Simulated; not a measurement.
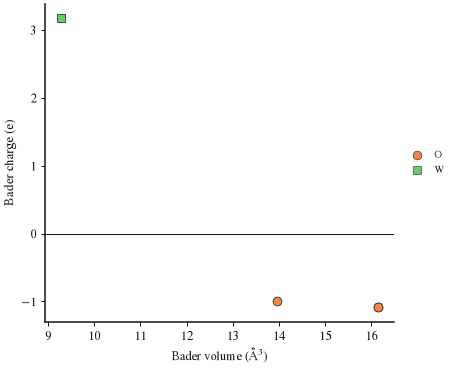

Describe the figure.

Bader charges of the atoms (positive: electrons lost), against the volumes of their basins. System: WO3, space group P4/nmm (No. 129), 8 atoms in the cell. DFT with r2SCAN, PAW plane waves, no spin polarisation, 5×5×7 k mesh, 500 eV cutoff.

The Bader charges are W +3.17 e and O from −1.09 to −1.00 e. Electrons move from W to O, 6.3 e a cell. O has the largest basins, 15.4 Å³ on average, and W the smallest, 9.3 Å³.

The atoms aren't at rest in this cell (largest force 3.9 eV/Å), so the relaxed material can differ. The cell is at −8 GPa in this functional. Spin-orbit coupling is left out, which matters for W.

The run behind this (8 atoms in its input) took 1.9 min of wall time on one thread (processor not recorded). The program was a development build.
